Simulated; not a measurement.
# ZnCl2: the cost of one run

The runs shown are made with an electronic-structure code. PAW datasets, plane waves. No spin polarisation and no zero-point or thermal motion.

The COD entry's cell or inner coordinates are ideal or old and differ from later refinements, so a difference from it is no clean test against experiment.

### 1 Starting point

The unstrained cell was relaxed with r2SCAN+rVV10; in each strained cell the atoms were relaxed again with r2SCAN+rVV10. Names of k-points are those of the unstrained zone, where strain can split equivalent points. First state: no strain.

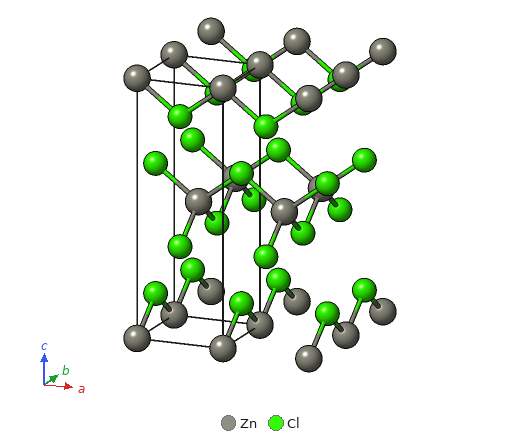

The structure, slightly off an axis: zinc grey, chlorine green. 2×2×1 cells are drawn.

Coordinates:

```cif
data_structure
_symmetry_space_group_name_H-M 'P4_2/nmc:1'
_symmetry_Int_Tables_number 137
_cell_length_a 3.6574
_cell_length_b 3.6574
_cell_length_c 10.5753
_cell_angle_alpha 90.000
_cell_angle_beta 90.000
_cell_angle_gamma 90.000
_cell_volume 141.46
loop_
_atom_site_label
_atom_site_type_symbol
_atom_site_symmetry_multiplicity
_atom_site_Wyckoff_symbol
_atom_site_fract_x
_atom_site_fract_y
_atom_site_fract_z
_atom_site_occupancy
Zn1 Zn 2 a 0.00000 0.00000 0.00000 1
Cl1 Cl 4 d 0.00000 0.50000 0.12769 1
```

### 2 No strain: PBE

input.yaml

```yaml
crystal:
  lattice:
    - [3.6574395498, 0.0, 0.0]
    - [0.0, 3.6574395498, 0.0]
    - [0.0, 0.0, 10.5752969147]
  atoms:
    - { symbol: Zn, position: [0.0, 0.0, 0.0] }
    - { symbol: Zn, position: [0.5, 0.5, 0.5] }
    - { symbol: Cl, position: [0.0, 0.5, 0.1276851136] }
    - { symbol: Cl, position: [0.0, 0.5, 0.6276851136] }
    - { symbol: Cl, position: [0.5, 0.0, 0.3723148864] }
    - { symbol: Cl, position: [0.5, 0.0, 0.8723148864] }
kpoints:
  mp_grid: { grid: [8, 8, 4] }
  band_path:
    path:
      - [0.0, 0.0, 0.0]
      - [0.0, 0.5, 0.0]
      - [0.5, 0.5, 0.0]
      - [0.0, 0.0, 0.5]
      - [0.0, 0.5, 0.5]
      - [0.5, 0.5, 0.5]
    npoints: 1
hamiltonian:
  xc: pbe
scf:
  occupations: { method: fermi_dirac, width: 0.02 }
  n_extra_bands: 5
output:
  forces: true
  stress: true
  eigenvalues: true
```

Command:

```
> dft run input.yaml --threads 4 --pin off --max-ram 4608MiB --backend cpu --events-out ev --progress --plain --runs-dir out
```

Q: Estimate wall time and peak memory on 4 threads of Arm Neoverse V2, shared host.

About 3.4 s, with a peak of 0.51 GiB.
